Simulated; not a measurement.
System: ZrO2.

Input

```
crystal:
  lattice:
    - [0.0, 2.5450727058, 2.5450727058]
    - [2.5450727058, 0.0, 2.5450727058]
    - [2.5450727058, 2.5450727058, 0.0]
  atoms:
    - { symbol: Zr, position: [0.0, 0.0, 0.0] }
    - { symbol: O, position: [0.25, 0.25, 0.25] }
    - { symbol: O, position: [0.75, 0.75, 0.75] }
basis:
  ecutwfc: 500
kpoints:
  mp_grid: { grid: [8, 8, 8] }
hamiltonian:
  xc: r2scan
scf:
  occupations: { method: gaussian, width: 0.02 }
output:
  forces: true
  stress: true
  eigenvalues: true
  write_density: true
  write_potential: true
  elf: true
  volumetric_format: npy
relax:
  adjacent_minimum: "off"
  f_tol: 0.005
  max_steps: 80
  cell: { stress_tol: 0.05 }
```

Launched as:

```sh
dft run input.yaml --threads 2 --pin off --max-ram 5120MiB --backend cpu --events-out ev --progress --plain --runs-dir out
```

Below, planes, directions and counts refer to the conventional cell (a = 5.09 Å, b = 5.09 Å, c = 5.09 Å, α = 90.00°, β = 90.00°, γ = 90.00°).

The fields are those of the run's last geometry, not of the input's.

Space group Fm-3m; a cell that goes back to a database of computed crystals (as listed there, or changed since), not necessarily the ambient phase.

Method: DFT r2SCAN, scalar-relativistic, plane waves, PAW.

Q: What can the converged valence pseudo-density and electron localisation function tell about the bonding?

A: Zr–O (2.20 Å): ρ is about 0.52 e/Å³ halfway; the ELF peaks at about 0.85 in the valence shell of O, 0.6 Å from its nucleus, and drops to about 0.20 between the two atoms: no localised pair shows between them.

Q: Does the calculation give a band gap?

A: It is gapped, with a Kohn–Sham gap of 3.9 eV on the k-point mesh (the band edges may lie off the mesh, which would make the gap smaller).

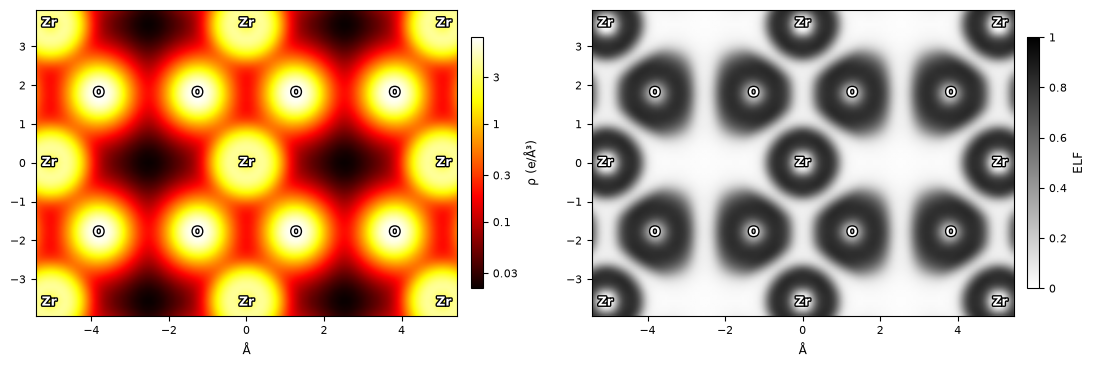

Computed valence pseudo-density and electron localisation function on the (011) plane of the conventional cell, in this order. 

In a PAW calculation such maps are meaningful between the atoms, not at the nuclei.
